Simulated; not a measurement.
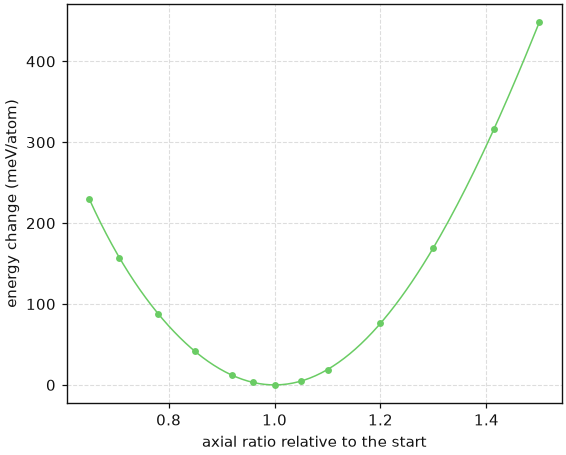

The plot gives the computed energy change against relative axial ratio for ZnSe, space group F-43m (No. 216).

Structure:
```xyz
2
Lattice="0.0000 2.8338 2.8338 2.8338 0.0000 2.8338 2.8338 2.8338 0.0000" Properties=species:S:1:pos:R:3 pbc="T T T"
Zn    0.0000    0.0000    0.0000
Se    4.2507    4.2507    4.2507
```

Computed with an electronic-structure code: deformation of a crystal at fixed volume, lengths along the axis scaled against those across it, fractional coordinates fixed, by plane-wave density functional theory with PAW datasets, free energies less that of the undisturbed cell, pressure positive in compression; scalar-relativistic. Level: LDA, no spin polarisation.

- wave cutoff: 420 eV
- k mesh: 10×10×10
- occupations: Gaussian
- smearing width: 0.05 eV
- k shift: (0, 0, 0) (mesh steps)
- start: as given
- path: tetragonal
- axis direction: (0, 0, 1) (Cartesian unit vector)

From this curve and the settings, what does the calculation give for the pressure and gap on the k mesh at the same points?

The pressure goes from −6.813 GPa at relative axial ratio 0.650 to −4.579 GPa at 1.500, not monotonically, with a high of −3.395 GPa at 1.000. The gap on the k mesh is zero at relative axial ratio 1.414 and 1.500 and open elsewhere, at most 1.032 eV at 1.000.

```json
{"axial ratio relative to the start": "0.650", "pressure (GPa)": "-6.813", "gap on the k mesh (eV)": "0.113"}
{"axial ratio relative to the start": "0.707", "pressure (GPa)": "-5.735", "gap on the k mesh (eV)": "0.207"}
{"axial ratio relative to the start": "0.780", "pressure (GPa)": "-4.623", "gap on the k mesh (eV)": "0.478"}
{"axial ratio relative to the start": "0.850", "pressure (GPa)": "-3.916", "gap on the k mesh (eV)": "0.668"}
{"axial ratio relative to the start": "0.920", "pressure (GPa)": "-3.528", "gap on the k mesh (eV)": "0.837"}
{"axial ratio relative to the start": "0.960", "pressure (GPa)": "-3.426", "gap on the k mesh (eV)": "0.934"}
{"axial ratio relative to the start": "1.000", "pressure (GPa)": "-3.395", "gap on the k mesh (eV)": "1.032"}
{"axial ratio relative to the start": "1.050", "pressure (GPa)": "-3.436", "gap on the k mesh (eV)": "0.957"}
{"axial ratio relative to the start": "1.100", "pressure (GPa)": "-3.543", "gap on the k mesh (eV)": "0.853"}
{"axial ratio relative to the start": "1.200", "pressure (GPa)": "-3.871", "gap on the k mesh (eV)": "0.548"}
{"axial ratio relative to the start": "1.300", "pressure (GPa)": "-4.224", "gap on the k mesh (eV)": "0.100"}
{"axial ratio relative to the start": "1.414", "pressure (GPa)": "-4.496", "gap on the k mesh (eV)": "0.000"}
{"axial ratio relative to the start": "1.500", "pressure (GPa)": "-4.579", "gap on the k mesh (eV)": "0.000"}
```

Limits of the calculation: gap closes along the scan on a mesh chosen for the insulator; reference crystal is not relaxed.

Time and hardware: 13 of the runs behind this (LDA single point; inputs of 2 atoms) took 2.8 to 9 s of wall time each (median 6.8 s), on one thread of Arm Neoverse V2. Launch command: `dft run input.yaml --threads 1 --pin off --max-ram 2560MiB --backend cpu --events-out ev --progress --plain --runs-dir out`. The hosts were shared, so the times are rough. The program was a development build.
